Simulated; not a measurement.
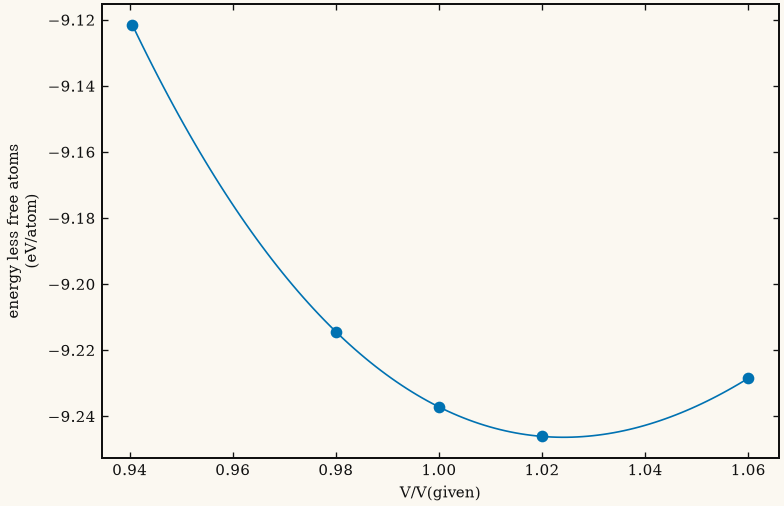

The picture above shows the energy less free atoms against V/V(given).

Calculation: periodic Kohn-Sham DFT of a crystal at fixed atoms, scaled to the stated factor times the given cell; pressure positive in compression, energy less spherical unpolarised free atoms. Level: PBE.

Question: For which of these solids was it computed?
A. Ir, Fm-3m (No. 225), 14.1 Å³/atom
B. MoC, Fm-3m (No. 225), 10.4 Å³/atom
C. CuI, F-43m (No. 216), 28.1 Å³/atom

Answer: A, Ir: energy less free atoms from −9.2461 eV/atom to −9.1215 eV/atom, V0 14.49 Å³/atom, B0 347 GPa. The others give: MoC, energy less free atoms from −9.9172 eV/atom to −9.8987 eV/atom, V0 10.41 Å³/atom, B0 333 GPa; CuI, energy less free atoms from −2.7745 eV/atom to −2.7607 eV/atom, V0 28.09 Å³/atom, B0 39 GPa.

For CuI, limits of the calculation: no spin-orbit coupling on heavy atoms.

For Ir, limits of the calculation: no spin-orbit coupling on heavy atoms.

Time and hardware: 15 timed runs behind this took 17 to 52 s of wall time each (median 39 s), on one thread of Arm Neoverse V1 (where recorded). Some hosts were shared, so the times are rough. The program was a development build.
